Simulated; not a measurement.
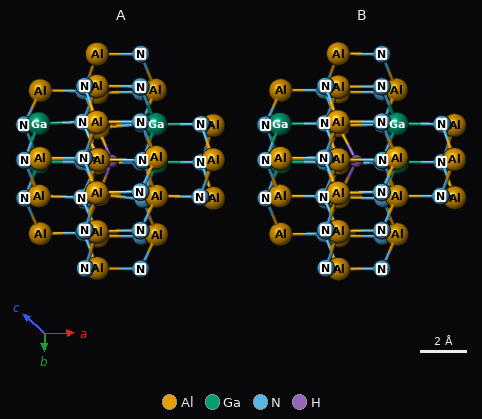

Two geometries of a defect cell of composition Al₁₂Ga₄HN₁₆ (cell charge −1), drawn at one scale. One is the start of a relaxation, the other its converged end. A ball-and-stick model of the atoms within 5.0 Å of the atom that moves most (axes of the conventional cell (2 times the calculation's cell) (origin shifted)), seen from a free direction. Lengths and directions refer to the drawn axes.

Method: DFT PBE, scalar-relativistic, plane waves, PAW. Set-up: plane-wave cutoff 420 eV; k-point mesh 2 × 2 × 2; occupations gaussian; smearing width 0.01 eV; mesh shifted by (0.5, 0.5, 0.5); no spin polarisation; atoms relaxed in a fixed cell; force threshold 0.025 eV/Å; at most 45 steps.

Which of the two is the end point?

Structure A is the relaxed one. Case: H interstitial, charge -1, atoms relaxed at the host's cell. After 4 geometry steps the energy has fallen by 0.840 eV per cell of the calculation. Largest force component: 2.2 eV/Å at the start, 0.016 eV/Å at the end. The H atom moves most: 0.15 Å along −a. Largest moves by element: H 0.15 Å, Al 0.13 Å, N 0.08 Å, Ga 0.02 Å. The cell stays as it was. Some distances before and after: Al–H 1.958 → 1.771 Å, Al–H 1.979 → 1.801 Å, Al–N 1.924 → 2.003 Å, Ga–N 1.967 → 1.936 Å. Among the angles between lasting bonds that change: Al–N–Al 108.7° → 97.8°, Al–N–Al 107.4° → 96.9°, N–Al–N 113.3° → 118.8°. Cost: 17 s on 4 threads of Intel(R) Xeon(R) Platinum 8375C CPU @ 2.90GHz (Ice Lake), with other jobs on the host, peak memory 0.96 GiB.

Limits of the set-up: the periodic images lie only 7.5 Å apart, so the values are limited by the cell's size; the cell is charged, on a uniform background, and energies carry no finite-size correction.
